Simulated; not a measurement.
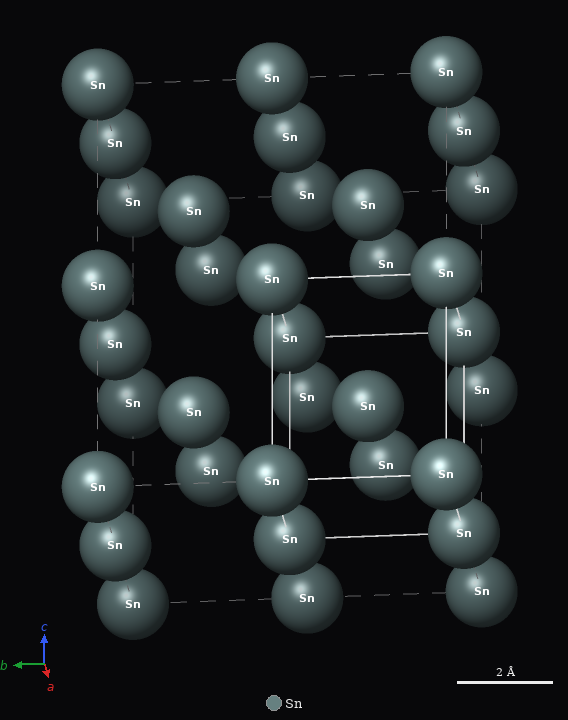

View from a general direction, drawn as a spheres-only model. One conventional unit cell is drawn solid; the view covers 2×2×2 cells.

Sn, space group Immm (No. 71), a = 3.63 Å, b = 3.73 Å, c = 4.56 Å, α = 90.00°, β = 90.00°, γ = 90.00°.

The calculation used DFT PBEsol, scalar-relativistic, plane waves, PAW, with a kinetic-energy cutoff of 420 eV, k-points about 0.12 Å⁻¹ apart, Gaussian smearing of 0.15 eV, no spin polarisation.

Question: Classify it as metallic or gapped, with the value.

Answer: A metal: bands cross the Fermi level.

Question: State the hydrostatic pressure.

Answer: The computed pressure is -6.0 GPa (stretched: it would shrink).

The model was built from a structure listed in the Materials Project. The cell was then strained or its atoms displaced on purpose. The program was used for an electronic-structure calculation on it.

At this level of theory the run's own cell isn't at rest (stretched, at -6 GPa), so its distances can differ from those at equilibrium, the more so the softer the solid.

The PBEsol single point behind this took 45 s on one thread of Intel Xeon at 2.5 GHz (Skylake/Cascade Lake), with a peak memory of 0.65 GiB. The command was `dft run input.yaml --threads 1 --pin off --max-ram 2560MiB --backend cpu --events-out ev --progress --plain --runs-dir out`. The host was shared with other jobs. The program was a development build.
